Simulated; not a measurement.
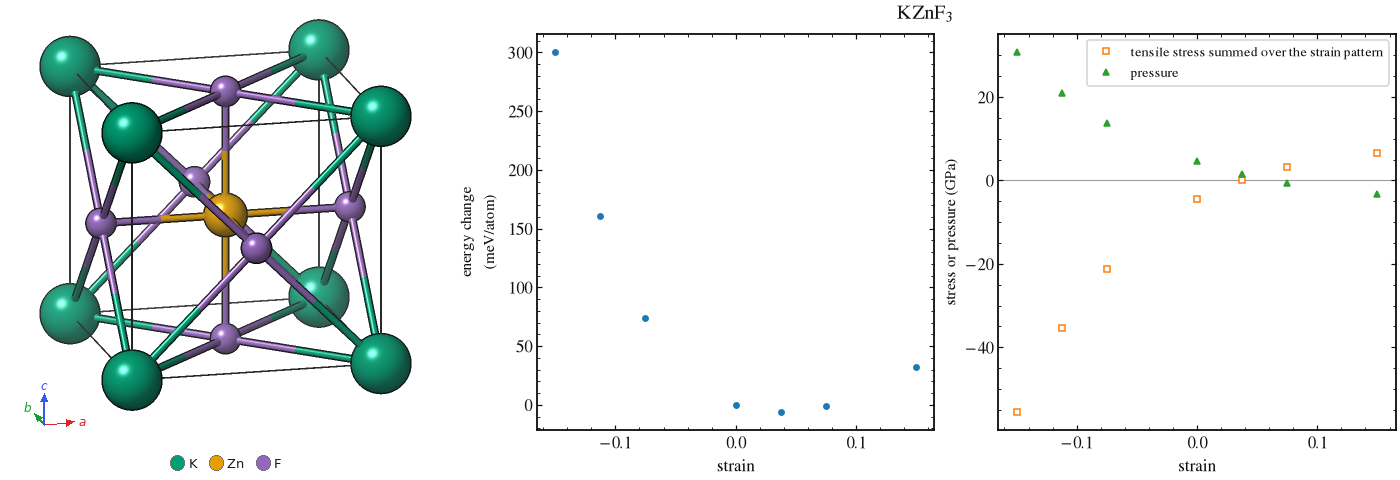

Plotted: energy change, tensile stress summed over the strain pattern and pressure against strain for KZnF₃, space group Pm-3m (No. 221). The cell is drawn beside the plot.

Structure:
```
CELL_PARAMETERS angstrom
4.05000 0.00000 0.00000
0.00000 4.05000 0.00000
0.00000 0.00000 4.05000
ATOMIC_POSITIONS crystal
K 0.00000 0.00000 0.00000
Zn 0.50000 0.50000 0.50000
F 0.50000 0.50000 0.00000
F 0.00000 0.50000 0.50000
F 0.50000 0.00000 0.50000
```

Calculation: homogeneous strain of a crystal along one Voigt pattern with engineering shear, fractional coordinates fixed, by plane-wave density functional theory with PAW datasets, free energies less that of the undisturbed cell, pressure positive in compression; scalar-relativistic. Level: PBE, no spin polarisation.

```tsv
setting	value
wave cutoff	420 eV
k mesh	6×6×6
occupations	Gaussian
smearing width	0.05 eV
k shift	(0, 0, 0) (mesh steps)
start	as given
strain pattern	(0, 1, 0, 0, 0, 0) (xx yy zz yz xz xy with engineering shear)
```

The points at strain −0.0375, 0.1125 and 0.1312 are left out of the plot. What values does the calculation give there?

| strain | energy change (meV/atom) | tensile stress summed over the strain pattern (GPa) | pressure (GPa) |
| --- | --- | --- | --- |
| −0.0375 | 24 | −11.4 | 8.5 |
| 0.1125 | 13 | 5.4 | −2.1 |
| 0.1312 | 22 | 6.1 | −2.8 |

Limits of the calculation: reference crystal is not relaxed.

Cost: 10 of the runs behind this (PBE single point; inputs of 5 atoms) needed 2.4 to 7.5 s of wall time each (median 4.7 s), on one thread of Arm Neoverse V1. Launch command: `dft run input.yaml --threads 1 --pin off --max-ram 2560MiB --backend cpu --events-out ev --progress --plain --runs-dir out`. The hosts were shared, so the times are rough. The program was a development build.
